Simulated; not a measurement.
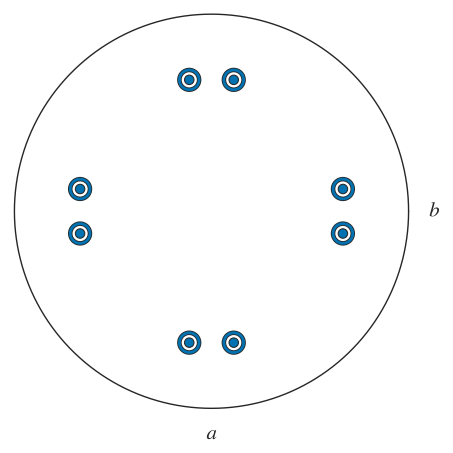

Stereographic projection: filled dots lie in the upper hemisphere, open rings in the lower. The c axis points at the viewer. The poles are all faces of one general form. Computed from the symmetry operations of a computed or model structure of composition CoF2.

Question: Which point group is this?

Answer: 4/mmm (D4h), order 16, tetragonal system: one fourfold axis, four twofold axes, five mirror planes, an inversion centre.

Question: Which physical properties does it allow?

Answer: It is centrosymmetric, so neither piezoelectric nor pyroelectric; it is not chiral.

The PBE fixed-volume relaxation behind this (6 atoms in its input) took 57 s on one thread of AMD EPYC 9R45 (Zen 5). The host was shared, and the program was a development build.
